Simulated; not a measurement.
# Ir2P: 5 runs along one coordinate

System: Ir2P (Fm-3m, 3 atoms in the cell).
Method: Kohn-Sham DFT of a periodic cell, PBE, built-in PAW, no spin polarisation.

The 5 runs differ only in the geometry, by an even scaling of the cell at fixed fractional positions. The structure derives from an entry of the Crystallography Open Database.

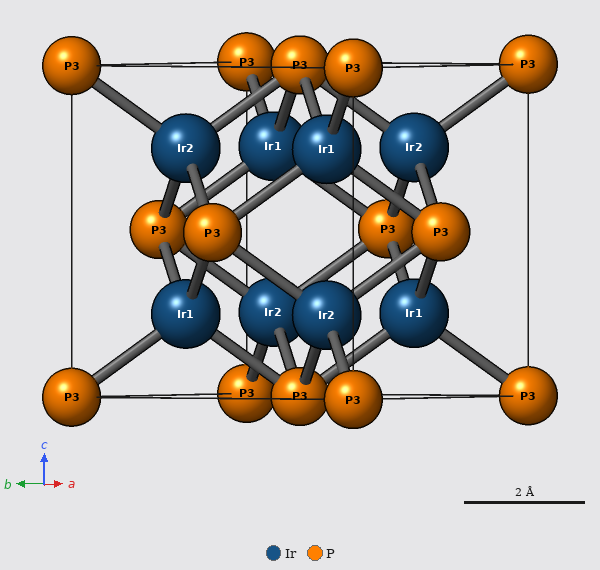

Figure 1. The structure of run 3 (ball-and-stick view of the cell 4 times as large as that of the calculation, set on its symmetry axes, seen at an oblique angle; atoms are numbered from 1 in the order of the input).

**Input of run 3**
```yaml
crystal:
  lattice:
    - [0.0, 2.7858283487, 2.7858283487]
    - [2.7858283487, 0.0, 2.7858283487]
    - [2.7858283487, 2.7858283487, 0.0]
  atoms:
    - { symbol: Ir, position: [0.75, 0.75, 0.75] }
    - { symbol: Ir, position: [0.25, 0.25, 0.25] }
    - { symbol: P, position: [0.0, 0.0, 0.0] }
hamiltonian:
  xc: pbe
  pseudopotentials: { kind: paw }
kpoints:
  mp_grid: { grid: [8, 8, 8] }
scf:
  occupations: { method: fermi_dirac, width: 0.05 }
output:
  forces: true
  stress: true
  eigenvalues: true
```

Command:
```bash
dft run input.yaml --threads 2 --pin off --max-ram 5120MiB --backend cpu --events-out ev --progress --plain --runs-dir out
```

Lattice vectors (Å) and fractional positions of run 3:
```
   0.000000    2.785828    2.785828
   2.785828    0.000000    2.785828
   2.785828    2.785828    0.000000
Ir  0.750000  0.750000  0.750000
Ir  0.250000  0.250000  0.250000
P   0.000000  0.000000  0.000000
```

Run 4 differs from it as follows:
```diff
-    - [0.0, 2.7858283487, 2.7858283487]
-    - [2.7858283487, 0.0, 2.7858283487]
-    - [2.7858283487, 2.7858283487, 0.0]
+    - [0.0, 2.8039186501, 2.8039186501]
+    - [2.8039186501, 0.0, 2.8039186501]
+    - [2.8039186501, 2.8039186501, 0.0]
```

**Results, with one run withheld**

| run | volume per atom (Å³) | free energy per atom, from the lowest run given (meV) | pressure (GPa) |
| --- | --- | --- | --- |
| 1 | 13.848 | 29.46 | 14.94 |
| 2 | 14.131 | 9.15 | 8.23 |
| 3 | 14.414 | 0.00 | 2.25 |
| 4 | 14.696 | ? | ? |
| 5 | 14.979 | 10.51 | −7.81 |

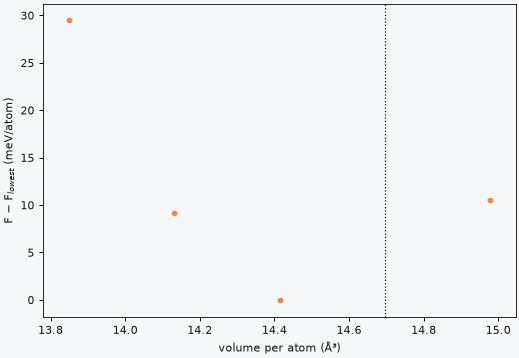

Figure 2. Free energy per atom of the runs given; the dotted line marks run 4.

What should run 4 give?

A quadratic polynomial in V^(−2/3) (the Birch–Murnaghan form), fitted to the 4 runs given, misses them by at most 0.04 meV per atom. With x = V^(−2/3) − 0.16948 Å⁻², it reads F = 1.5552 + 3130.8 x + 1.0087e+06 x² (meV per atom). At run 4 it gives 0.71 meV per atom, and the run itself gives 0.83. The slope of the fit gives a pressure −dF/dV of −3.07 GPa there, and the run prints −3.08 GPa. The fit has its minimum at 14.532 Å³ per atom, where V d²F/dV² gives 279 GPa: the bulk modulus at this level, since symmetry fixes the shape and the positions.

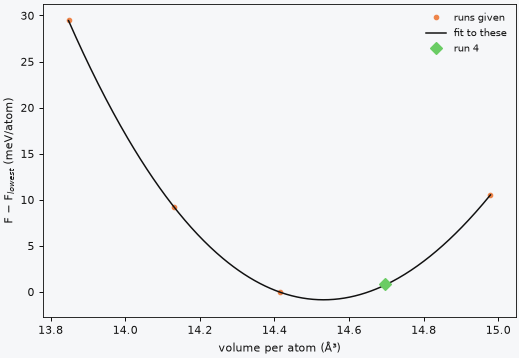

Figure 3. The fit and the withheld run.

**Output, shortened to warnings, some set-up lines, iterations and results (run 4)**
```
Basis set: ecut = 420 eV, 869 PW (Γ), exchange–correlation on 54×54×54 points (8 copies of the dense FFT grid, shifted against one another)
Symmetry: 48 space group operations
k-points: 29 of 512
Initial density: superposition of atomic densities (neutral atoms: chi_scale 0, normalization atom), corrected by the library's trained network
[...]
SCF iter   1: F=—  HF=-24627.492401 eV  |F-HF|=—  |Δ(HF+E_count)|=         —  Δρ=3.45e-3  dr2=1.92e-3  ethr=1.77e-3  ⟨swp⟩=5.8  Hψ=3018  notcnv=0
SCF iter   2: F=—  HF=-24627.493372 eV  |F-HF|=—  |Δ(HF+E_count)|=   9.71e-4  Δρ=1.85e-3  dr2=3.92e-4  ethr=4.92e-6  ⟨swp⟩=2.1  Hψ=1297  notcnv=0
SCF iter   3: F=—  HF=-24627.493792 eV  |F-HF|=—  |Δ(HF+E_count)|=   4.21e-4  Δρ=3.32e-4  dr2=3.09e-5  ethr=1.01e-6  ⟨swp⟩=2.3  Hψ=971  notcnv=0
SCF iter   4: F=—  HF=-24627.493795 eV  |F-HF|=—  |Δ(HF+E_count)|=   2.97e-6  Δρ=7.15e-5  dr2=2.71e-6  ethr=7.92e-8  ⟨swp⟩=2.1  Hψ=983  notcnv=0
SCF iter   5: F=—  HF=-24627.493795 eV  |F-HF|=—  |Δ(HF+E_count)|=   2.37e-7  Δρ=1.70e-5  dr2=1.43e-7  ethr=6.94e-9  ⟨swp⟩=2.0  Hψ=977  notcnv=0
SCF iter   6: F=-24627.493795 eV  HF=-24627.493795 eV  |F-HF|=7.47e-9  |Δ(HF+E_count)|=   5.22e-8  Δρ=6.64e-6  dr2=2.57e-8  ethr=2.56e-10  ⟨swp⟩=4.6  Hψ=2373  notcnv=0
SCF 1 converged in 6 iterations: F = -24627.493795 eV  dr2 = 2.57e-8
SCF converged after 6 iterations
Free energy (F): -24627.493795 eV
Harris-Foulkes:  -24627.493795 eV  (|F-HF|=7.47e-9)
Internal energy: -24627.487952 eV  (E = F + TS)
E sigma→0 (E₀):  -24627.490874 eV
Entropy (-TS):   -0.005843 eV (-1.948 meV/atom)
Fermi energy:    19.751448 eV
--- Per-component energies (eV) ---
  E_band       = -291.234054
  E_kinetic    = 1326.472420
  E_local      = -2953.758616  (includes V_loc(G=0)·N_el)
  E_nonlocal   = 176.870219
  E_hartree    = 1148.161856
  E_xc         = -600.179420
  E_vxc        = -664.683431  (∫ρ·V_xc dr)
  E_paw        = -19016.794064  (= ΣΔE_a)
  E_vpaw       = -472.463020  (= ΣTr[D̂ρ^β])
  E_aug_tail   = 0.000137  (compensation charges beyond the density's cutoff)
  E_ewald      = -4708.260484
  E_smearing   = -0.005843  (= −TS)
  E_closure    = -0.000000  (closes the sum)
  Σ components = -24627.493795   (vs F -24627.493795, Δ=0.00e0)
--- Forces (eV/Å), atoms counted from 1 ---
  atom   1  Ir     0.00000000     0.00000000    -0.00000000
  atom   2  Ir     0.00000000    -0.00000000     0.00000000
  atom   3  P     -0.00000000     0.00000000     0.00000000
  max |Σ_I F_I| component: 1.85e-17 eV/Å
--- Stress (GPa, compression-positive) ---
       -3.077292       0.000000      -0.000000
        0.000000      -3.077292       0.000000
        0.000000      -0.000000      -3.077292
  P = ⅓ Tr σ = -3.0773 GPa (-30.773 kbar)
```

Notes: Spin–orbit coupling is left out, which matters for Ir.
